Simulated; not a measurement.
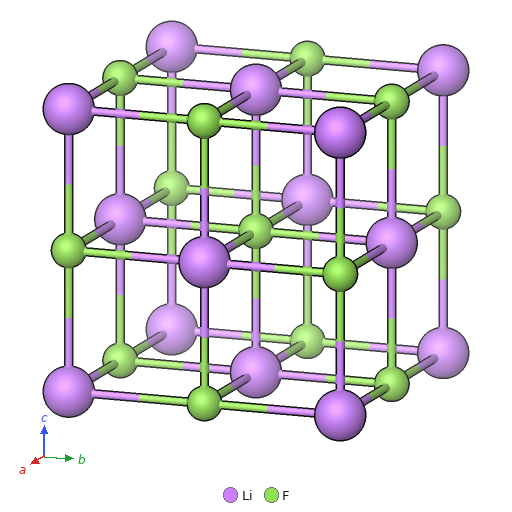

System: LiF, space group Fm-3m (No. 225). The picture shows the conventional cell.

Structure:
```yaml
crystal:
  lattice:
    - [0.00000, 2.01400, 2.01400]
    - [2.01400, 0.00000, 2.01400]
    - [2.01400, 2.01400, 0.00000]
  atoms:
    - { symbol: Li, position: [0.00000, 0.00000, 0.00000] }
    - { symbol: F, position: [0.50000, 0.50000, 0.50000] }
```

Method: periodic Kohn-Sham DFT of a crystal at fixed atoms, scaled to the stated factor times the given cell; pressure positive in compression. Level: LDA.

- method: frozen-core PAW
- relativity: scalar
- k mesh: 10×10×10
- occupations: Fermi–Dirac
- smearing width: 0.03 eV
- wave cutoff: 420 eV
- PAW set: soft_2

V(given) is 8.17 Å³/atom.

Describe the result: the pressure against V/V(given). The V/V(given) takes the values 0.950, 0.975, 1.000, 1.025, 1.050.

The pressure falls from −3.104 GPa at V/V(given) 0.950 to −8.982 GPa at 1.050.

| V/V(given) | pressure (GPa) |
| --- | --- |
| 0.950 | −3.104 |
| 0.975 | −4.898 |
| 1.000 | −6.459 |
| 1.025 | −7.813 |
| 1.050 | −8.982 |

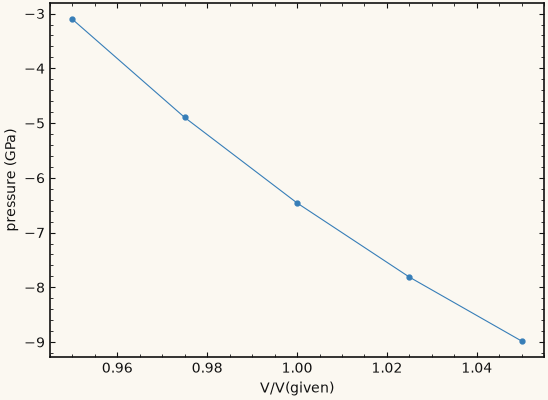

Limits of the calculation: PAW files made with PBE; the volumes run don't bracket the minimum of the energy, so any equilibrium value is extrapolated.

Time and hardware: 5 timed runs behind this (inputs of 2 atoms) needed 1 to 7.3 s of wall time each (median 1.1 s), on one thread of Arm Neoverse V2. Launch command: `dft run input.yaml --threads 1 --pin off --max-ram 3072MiB --backend cpu --events-out ev --progress --plain --runs-dir out`. The hosts were shared with other jobs. The program was a development build.
